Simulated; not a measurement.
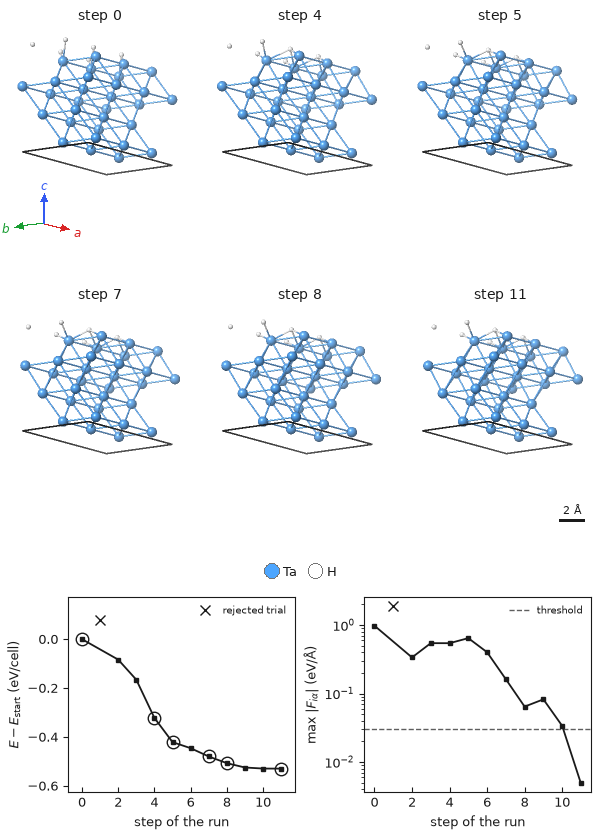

Frames of a constrained relaxation of a slab of composition Ta$_{4}$H (cut from the Fm-3m phase), marked on the history of the run. Style: ball-and-stick. Shown: the 3 × 2 repeat of the cell, outlined in the plane, without the vacuum, from a free direction.

Case: H put at a bridge Ta-Ta site. The slab is the (1 1 1) face of Ta with H on it. 2 atoms are held fixed.

All numbers below come from DFT PBEsol, scalar-relativistic, plane waves, PAW.

The input:
```yaml
crystal:
  lattice:
    - [2.952588334, 0.0, 0.0]
    - [-1.476294167, 2.5570165042, 0.0]
    - [0.0, 0.0, 26.2323348389]
  atoms:
    - { symbol: Ta, position: [0.6666666667, 0.3333333333, 0.3240275809] }
    - { symbol: Ta, position: [0.3333333333, 0.6666666667, 0.415928599] }
    - { symbol: Ta, position: [0.0, 0.0, 0.5077378576] }
    - { symbol: Ta, position: [0.6666666667, 0.3333333333, 0.5991526892] }
    - { symbol: H, position: [0.1666666667, -0.1666666667, 0.65175952] }
basis:
  ecutwfc: 420
kpoints:
  mp_grid: { grid: [12, 12, 1] }
hamiltonian:
  xc: pbesol
scf:
  occupations: { method: gaussian, width: 0.1 }
output:
  forces: true
  eigenvalues: true
  write_density: true
  write_potential: true
  elf: true
  volumetric_format: npy
relax:
  adjacent_minimum: "off"
  f_tol: 0.03
  max_steps: 70
  constraints: [{ sites: [0, 1] }]
efield:
  axis: 3
  dipole_correction: true
  ramp_width: 0.04
```

Run as
```bash
dft run input.yaml --threads 2 --pin off --max-ram 5120MiB --backend cpu --events-out ev --progress --plain --runs-dir out
```

Describe the path.

Answer. The energy falls by 0.530 eV per cell of the calculation in 10 accepted moves (11 points after the start). The largest force component goes from 0.98 to 0.0048 eV/Å. The line search rejected the trial step at point 1 of the run, counted from 0. The atom that moves furthest is Ta4 (0.96 Å within the plane). By element the largest moves are Ta 0.96 Å, H 0.35 Å. The cell stays as it was. Among the contacts that change: Ta4–H5 2.906 → 2.025 Å, Ta2–Ta3 2.951 → 2.685 Å, Ta3–Ta4 2.942 → 2.703 Å, Ta3–Ta4 (another image) 2.942 → 3.121 Å. New near contacts form, among them: Ta4–H5 (2.91 → 2.03 Å). The run took 3.1 min on 2 threads of Arm Neoverse V1, on a shared host, peak memory 0.54 GiB. From step 0 to 4: H5 moves most (0.32 Å), energy −0.322 eV per cell of the calculation. From step 4 to 5: H5 moves most (0.19 Å), energy −99.1 meV per cell of the calculation. From step 5 to 7: Ta3 moves most (0.25 Å), energy −58.8 meV per cell of the calculation. From step 7 to 8: Ta and H atoms move most (0.20 Å), energy −27.3 meV per cell of the calculation. From step 8 to 11: H5 moves most (0.29 Å), energy −22.3 meV per cell of the calculation.

Limits of the set-up: the periodic images lie only 3.0 Å apart, so the values are limited by the cell's size.
